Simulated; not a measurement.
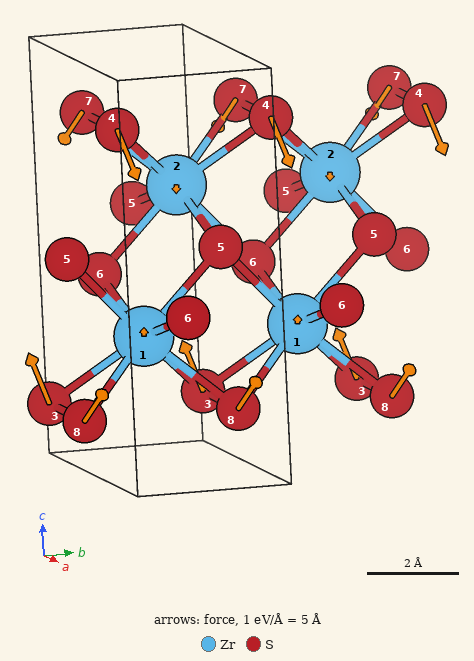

Starting geometry of a crystal of ZrS$_{3}$ (set up in P2_1/m) with the computed forces as orange arrows. Style: ball-and-stick. Shown: the cell of the calculation, repeated 1 × 2 × 1 with one cell outlined, slightly off an axis.

The run lets cell and atoms move.

The calculation used Kohn-Sham DFT of a periodic cell, PBEsol with D3(BJ), built-in PAW.

Input
```yaml
crystal:
  lattice:
    - [5.1784842734, 0.0, 0.0]
    - [0.0, 3.65162466, 0.0]
    - [-1.1882176588, 0.0, 9.120816197]
  atoms:
    - { symbol: Zr, position: [0.71524155, 0.25, 0.34821327] }
    - { symbol: Zr, position: [0.28475845, 0.75, 0.65178673] }
    - { symbol: S, position: [0.47661566, 0.75, 0.17618738] }
    - { symbol: S, position: [0.52338434, 0.25, 0.82381262] }
    - { symbol: S, position: [0.76213642, 0.75, 0.55279375] }
    - { symbol: S, position: [0.23786358, 0.25, 0.44720625] }
    - { symbol: S, position: [0.12573562, 0.25, 0.82409441] }
    - { symbol: S, position: [0.87426438, 0.75, 0.17590559] }
hamiltonian:
  xc: pbesol
  pseudopotentials: { kind: paw }
  dispersion: d3bj
kpoints:
  mp_grid: { grid: [5, 7, 3] }
scf:
  occupations: { method: fermi_dirac, width: 0.05 }
output:
  forces: true
  stress: true
  write_density: true
  write_potential: true
  elf: true
  volumetric_format: npy
relax:
  f_tol: 0.01
  max_steps: 40
  cell: { stress_tol: 0.05 }
```

Command:
```bash
dft run input.yaml --threads 4 --pin off --max-ram 10240MiB --backend cpu --events-out ev --progress --plain --runs-dir out
```

Is this structure relaxed? If not, where do the atoms go?

Answer. It isn't relaxed: the largest force vector, on S atoms, is 0.31 eV/Å. The final displacements have little in common with the starting forces (cosine between the two patterns −0.29). After 5 accepted moves (6 points after the start) the energy has fallen by 0.290 eV per cell of the calculation. The largest force component goes from 0.25 to 0.0052 eV/Å. The pressure goes from −4.70 to 0.00 GPa. At 1 point the geometry stayed and the basis and grid were re-selected for the new cell (energy shift of 1.3 meV per cell of the calculation at most each time). The largest moves relative to the cell, 0.17 Å, are those of S7 and S8. S8 goes along [1 0 −3]. By element the largest moves are S 0.17 Å, Zr 0.07 Å. Cell: a 5.178 → 4.988 Å (−3.7 %), b 3.652 → 3.567 Å (−2.3 %), c 9.198 → 8.670 Å (−5.7 %), β 97.4° → 96.9°. Volume −11.2 %. Among the contacts that change: Zr1–S6 2.742 → 2.644 Å, Zr1–S3 2.619 → 2.570 Å, Zr1–S8 2.619 → 2.587 Å, Zr1–S5 2.611 → 2.582 Å. The space group stays P2_1/m (No. 11). Cost: 47 s on 4 threads of Arm Neoverse N1, on a shared host, peak memory 0.62 GiB.
